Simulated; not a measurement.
KAsH2O4

KAsH2O4, 64 atoms, a = 11.00 Å, b = 11.12 Å, c = 7.30 Å, α = 90.00°, β = 90.00°, γ = 90.00°.

Space group Fdd2; a cell that goes back to a database of computed crystals (as listed there, or changed since), not necessarily the ambient phase; started from the database structure prototype, which need not be the ambient phase.

Theory: DFT, PBE, plane waves, PAW.

### What can the converged valence pseudo-density and electron localisation function tell about the bonding?

O–H (1.04 Å): ρ is about 3.3 e/Å³ halfway; the ELF climbs to about 0.95 towards the hydrogen, as it does in any bond to H (a covalent bond by its length).
As–O (1.68 Å): ρ is about 1.4 e/Å³ halfway; the ELF peaks at about 0.75 between the atoms.
As–O (1.76 Å): the density is about 1.2 e/Å³ at the midpoint; the ELF peaks at about 0.80 between the atoms: a shared but strongly polarised pair.

### Does the calculation make it a metal, or give it a gap?

It is gapped, with a Kohn–Sham gap of 4.0 eV at the computed k-points, an upper bound to the gap of this method.

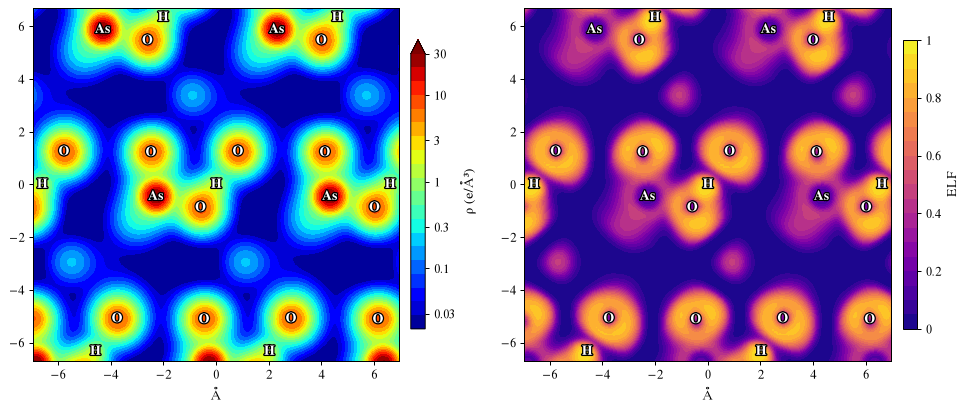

Computed valence pseudo-density and electron localisation function on the (111) plane of the conventional cell, in this order. 

Core electrons are frozen (PAW), and the valence fields are smoothed inside the atomic spheres.

Run time: the PBE relaxation behind this (16 atoms in its input) took 54 s of wall time on one NVIDIA H100 GPU, with 2 threads of AMD EPYC 7R13 (Zen 3). The host was shared with other jobs. The program was a development build.
